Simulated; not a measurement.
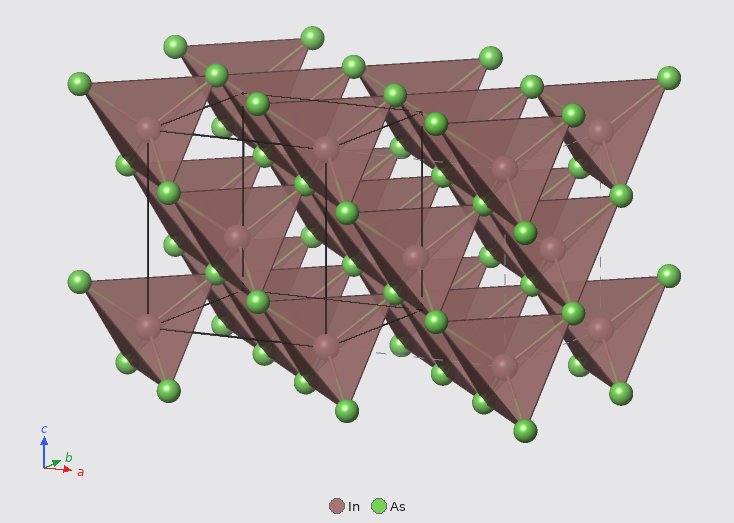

Polyhedral drawing of the structure, looking from a general direction. The picture spans 2×1×1 cells, one conventional unit cell being drawn with solid lines. Some neighbours outside the box are added. Cell: a = 5.746 Å, b = 5.746 Å, c = 5.746 Å, α = 90.00°, β = 90.00°, γ = 90.00°.

Description:

This is InAs. The structure has F-43m (No. 216) symmetry and a face-centred cubic lattice. The arrangement is known as zinc blende (sphalerite type). The cell holds 8 atoms (4 In, 4 As), Z = 4. The polyhedra are InAs4 tetrahedra; they share corners. Each In atom has four As in a tetrahedral arrangement at about 2.5 Å around it. Each As atom has four In in a tetrahedral arrangement at about 2.5 Å around it. The bonds build a three-dimensional framework.

The structure comes from a structure as deposited in the Crystallography Open Database. The cell was then strained or its atoms displaced on purpose. It was the input of a calculation with the program.

At this level of theory the run's own cell isn't at rest (compressed, at 16 GPa), so its distances can differ from those at equilibrium, the more so the softer the solid.

Timing: the r2SCAN single point behind this (2 atoms in its input) took 17 s (wall time) on one thread of Intel Xeon at 2.5 GHz (Skylake/Cascade Lake), with a peak memory of 0.51 GiB. Command: `dft run input.yaml --threads 1 --pin off --max-ram 2560MiB --backend cpu --events-out ev --progress --plain --runs-dir out`. The host was shared, and the program was a development build.
